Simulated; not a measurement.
# A series of single points on InAs

System: InAs (2 atoms in the cell).
Method: Kohn-Sham DFT of a periodic cell, PBE, built-in PAW large core, spin-polarised.

The 6 runs differ only in the geometry, by an even scaling of the cell at fixed fractional positions. The structure derives from an entry of the Crystallography Open Database.

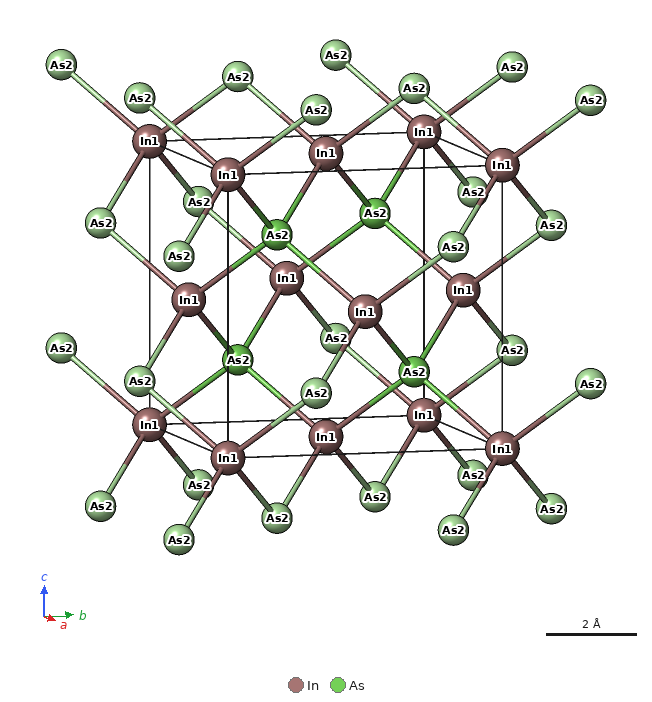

Figure 1. The structure of run 4 (ball-and-stick view of the cell 4 times as large as that of the calculation, set on its symmetry axes, seen slightly off an axis; neighbours outside the cell are drawn fainter; atoms are numbered from 1 in the order of the input).

### Input of run 4
```yaml
crystal:
  lattice:
    - [0.0, 3.1828675961, 3.1828675961]
    - [3.1828675961, 0.0, 3.1828675961]
    - [3.1828675961, 3.1828675961, 0.0]
  atoms:
    - { symbol: In, position: [0.0, 0.0, 0.0], spin: 0.5 }
    - { symbol: As, position: [0.75, 0.75, 0.75] }
hamiltonian:
  xc: pbe
  pseudopotentials: { kind: paw, core: large }
magnetization:
  spin_polarized: true
kpoints:
  mp_grid: { grid: [8, 8, 8] }
scf:
  occupations: { method: gaussian, width: 0.01 }
output:
  forces: true
  stress: true
  eigenvalues: true
```

Command:
```bash
dft run input.yaml --threads 1 --pin off --max-ram 2560MiB --backend cpu --events-out ev --progress --plain --runs-dir out
```

Lattice vectors (Å) and fractional positions of run 4:
```
   0.000000    3.182868    3.182868
   3.182868    0.000000    3.182868
   3.182868    3.182868    0.000000
In  0.000000  0.000000  0.000000
As  0.750000  0.750000  0.750000
```

Run 3 differs from it as follows:
```diff
-    - [0.0, 3.1828675961, 3.1828675961]
-    - [3.1828675961, 0.0, 3.1828675961]
-    - [3.1828675961, 3.1828675961, 0.0]
+    - [0.0, 3.1619270715, 3.1619270715]
+    - [3.1619270715, 0.0, 3.1619270715]
+    - [3.1619270715, 3.1619270715, 0.0]
```

### Results, with one run withheld

```tsv
run	volume per atom (Å³)	free energy per atom, from the lowest run given (meV)	pressure (GPa)
1	29.716	0.00	−0.18
2	30.348	2.65	−1.14
3	31.612	?	?
4	32.245	30.16	−3.37
5	32.877	44.62	−3.95
6	33.509	61.21	−4.45
```

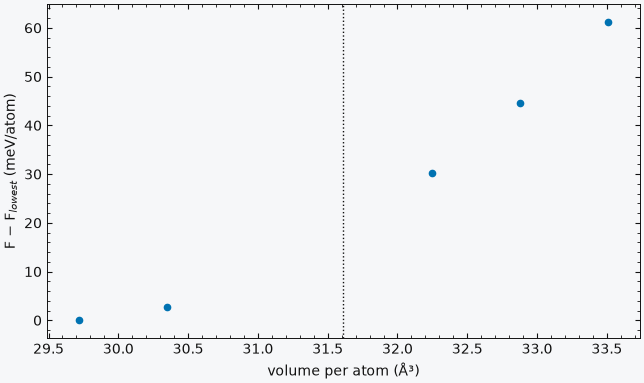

Figure 2. Free energy per atom of the runs given; the dotted line marks run 3.

Estimate the energy of run 3 from the others.

A cubic polynomial in V^(−2/3) (the Birch–Murnaghan form), fitted to the 5 runs given, misses them by under 0.01 meV per atom. With x = V^(−2/3) − 0.09988 Å⁻², it reads F = 19.274 − 8286.6 x + 8.7049e+05 x² + 3.6829e+06 x³ (meV per atom). At run 3 it gives 18.11 meV per atom, and the run itself gives 18.11. The slope of the fit gives a pressure −dF/dV of −2.72 GPa there, and the run prints −2.72 GPa. The fit has no minimum inside this range.

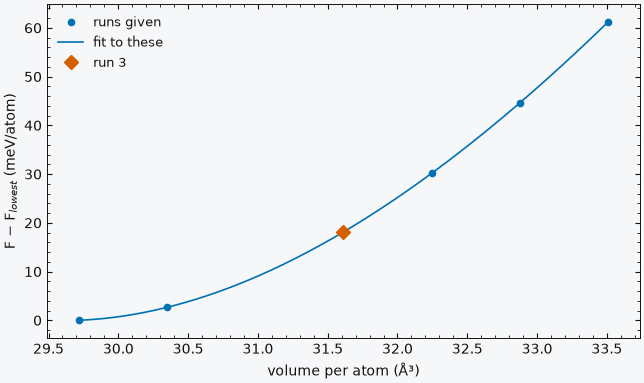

Figure 3. The fit and the withheld run.

### Output, shortened to warnings, some set-up lines, iterations and results (run 3)
```
Warning: of In, As the run reads no dataset of the core that `hamiltonian.pseudopotentials.core` asks for: this build lists none beside the file that it uses, or the input names that file
WARN: the starting moments were not kept: the SCF closed with an absolute magnetisation of 4.6e-6 μB, where they sum to 0.5 μB in size (1 site). That is at most 0.1 of that sum. Measured as dr2_m measures the in/out step, that magnetisation stands 2.2e-12 eV from none, at or under the dr2_threshold of 1.0e-7 eV: it is no larger than a step whose dr2_m would equal this threshold. The system may …
Basis set: ecut = 420 eV, 1243 PW (Γ), exchange–correlation on 60×60×60 points (8 copies of the dense FFT grid, shifted against one another)
Symmetry: 24 space group operations
k-points: 29 of 512 (time reversal used)
Initial density: superposition of atomic densities (chi_scale 0.1, normalization cell)
[...]
SCF iter   1: F=—  HF=-10454.624464 eV  |F-HF|=—  |Δ(HF+E_count)|=         —  Δρ=2.25e-2 (↑2.25e-2 ↓1.97e-2)  dr2=8.89e-1  dr2_m=1.43e-1  M=0.004 μB ∫|m|=0.034 μB  β_m=0.30  …
SCF iter   2: F=—  HF=-10454.425708 eV  |F-HF|=—  |Δ(HF+E_count)|=   1.99e-1  Δρ=1.45e-2 (↑1.30e-2 ↓1.45e-2)  dr2=1.63e-1  dr2_m=7.17e-2  M=0.004 μB ∫|m|=0.026 μB  β_m=0.30  …
SCF iter   3: F=—  HF=-10454.418914 eV  |F-HF|=—  |Δ(HF+E_count)|=   6.79e-3  Δρ=1.01e-2 (↑7.76e-3 ↓1.01e-2)  dr2=3.23e-2  dr2_m=3.58e-2  M=0.003 μB ∫|m|=0.020 μB  β_m=0.30  …
SCF iter   4: F=—  HF=-10454.425480 eV  |F-HF|=—  |Δ(HF+E_count)|=   6.57e-3  Δρ=5.68e-3 (↑5.68e-3 ↓5.46e-3)  dr2=2.90e-4  dr2_m=1.79e-2  M=0.002 μB ∫|m|=0.015 μB  β_m=0.30  …
SCF iter   5: F=—  HF=-10454.427326 eV  |F-HF|=—  |Δ(HF+E_count)|=   1.85e-3  Δρ=3.97e-3 (↑3.97e-3 ↓3.90e-3)  dr2=1.01e-4  dr2_m=8.93e-3  M=0.001 μB ∫|m|=0.012 μB  β_m=0.30  …
[... 5 lines ...]
SCF iter  11: F=—  HF=-10454.429403 eV  |F-HF|=—  |Δ(HF+E_count)|=   3.54e-7  Δρ=8.84e-6 (↑8.84e-6 ↓4.10e-6)  dr2=5.38e-8  dr2_m=2.11e-8  M=-0.000 μB ∫|m|=0.000 μB  β_m=0.80  …
SCF iter  12: F=—  HF=-10454.429403 eV  |F-HF|=—  |Δ(HF+E_count)|=   2.27e-8  Δρ=2.15e-6 (↑1.29e-6 ↓2.15e-6)  dr2=6.81e-9  dr2_m=9.59e-10  M=-0.000 μB ∫|m|=0.000 μB  β_m=0.71 …
SCF iter  13: F=—  HF=-10454.429403 eV  |F-HF|=—  |Δ(HF+E_count)|=  5.22e-10  Δρ=7.45e-7 (↑7.45e-7 ↓5.84e-7)  dr2=2.59e-10  dr2_m=2.18e-10  M=-0.000 μB ∫|m|=0.000 μB  …
SCF iter  14: F=-10454.429403 eV  HF=-10454.429403 eV  |F-HF|=1.46e-11  |Δ(HF+E_count)|=  4.67e-10  Δρ=1.49e-7 (↑1.49e-7 ↓1.24e-7)  dr2=5.05e-12  dr2_m=1.02e-11  M=-0.000 μB …
SCF 1 converged in 14 iterations: F = -10454.429403 eV  dr2 = 5.05e-12
WARN: the starting moments were not kept: the SCF closed with an absolute magnetisation of 4.6e-6 μB, where they sum to 0.5 μB in size (1 site). That is at most 0.1 of that sum. Measured as dr2_m measures the in/out step, that magnetisation stands 2.2e-12 eV from none, at or under the dr2_threshold …
SCF converged after 14 iterations
Magnetization: -0.0000 μB (14.0000 up, 14.0000 down)
Absolute magnetization: 0.0000 μB (∫|ρ↑−ρ↓|, with the PAW one-centre terms)
Spin contamination: 0.0000 ħ² per cell (⟨S²⟩ above its minimum at these occupations)
Per-site moments (μB) at R_I (Å): [(-4.458469282735255e-9, 1.129552532143503), (-2.100226719810141e-6, 1.129552532143503)]
Free energy (F): -10454.429403 eV
Harris-Foulkes:  -10454.429403 eV  (|F-HF|=1.46e-11)
Internal energy: -10454.429373 eV  (E = F + TS)
E sigma→0 (E₀):  -10454.429388 eV
Entropy (-TS):   -0.000030 eV (-0.015 meV/atom)
Fermi energy:    6.181653 eV
--- Per-component energies (eV) ---
  E_band       = -352.396942
  E_kinetic    = 343.634107
  E_local      = -3452.593969  (includes V_loc(G=0)·N_el)
  E_nonlocal   = -303.490898
  E_hartree    = 1654.291498
  E_xc         = -293.123084
  E_vxc        = -176.667494  (∫ρ·V_xc dr)
  E_paw        = -5990.409994  (= ΣΔE_a)
  E_vpaw       = -71.861728  (= ΣTr[D̂ρ^β])
[...]
```

Notes on the run: starting moments were lost or changed.

Timing: 6 timed runs behind this (PBE single point; inputs of 2 atoms) took 10 to 12 s of wall time each (median 12 s), on one thread of Arm Neoverse V1. The hosts were shared, and the program was a development build.
